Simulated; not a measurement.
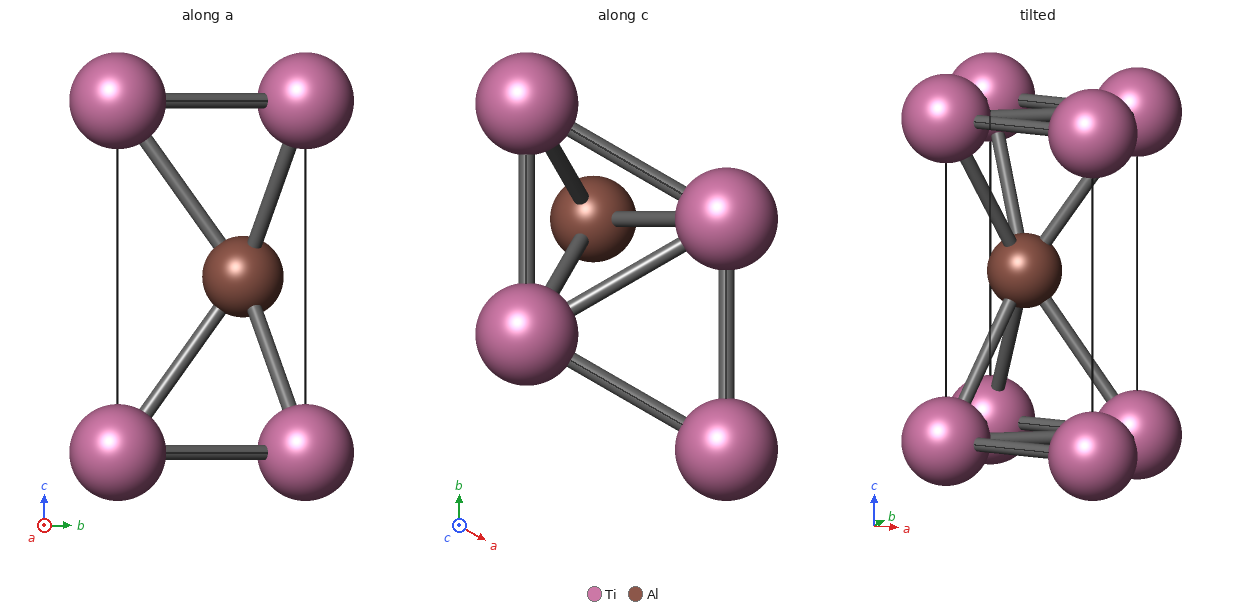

Ball-and-stick representation of a periodic structure, projected along the a axis, along the c axis and slightly off an axis. The conventional unit cell is drawn as a box. Cell: a = 2.848 Å, b = 2.848 Å, c = 4.620 Å, α = 90.00°, β = 90.00°, γ = 120.00°.

Notes on the structure:

This is TiAl. It takes space group P-6m2 (No. 187) on a primitive hexagonal lattice. The cell has 2 atoms, namely 1 Ti, 1 Al. Ti is linked to six Ti and six Al in an anticuboctahedral arrangement (about 2.8 Å to Ti, 2.8 Å to Al). Al is coordinated by six Ti and six Al in an anticuboctahedral arrangement (about 2.8 Å to Ti, 2.8 Å to Al). The bonds build a three-dimensional framework.

Starting structure: a structure listed in the Materials Project. It is drawn as it came out of a relaxation with DFT PBEsol, scalar-relativistic, plane waves, PAW.

A run of the PBEsol cell relaxation behind this (2 atoms in its input) took 41 s (wall time) on 2 threads of Arm Neoverse N1, with a peak memory of 0.42 GiB. The host was shared, so the time is rough. The program was a development build.
